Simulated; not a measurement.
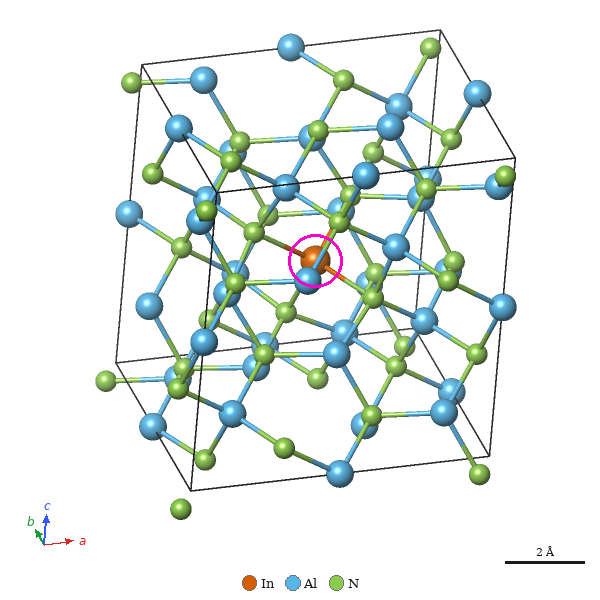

Ball-and-stick representation of a periodic structure, projected from a general direction. One supercell is framed, with atoms on its boundary repeated. The host is AlN, in a cell of 48 sites, and the cell is neutral. A ring marks the defect's site.

> What defect is present?

Indium on an aluminium site (a substitutional impurity). It is bonded to four N in a tetrahedral arrangement at about 2.1 Å.

The atoms were relaxed in the host's cell with DFT PBE, scalar-relativistic, plane waves, PAW.

Cost: the PBE relaxation behind this (48 atoms in its input) took 31 s (wall time) on 4 threads of Arm Neoverse V2, with a peak memory of 1 GiB. The machine was shared, so the time is rough. The program was a development build.
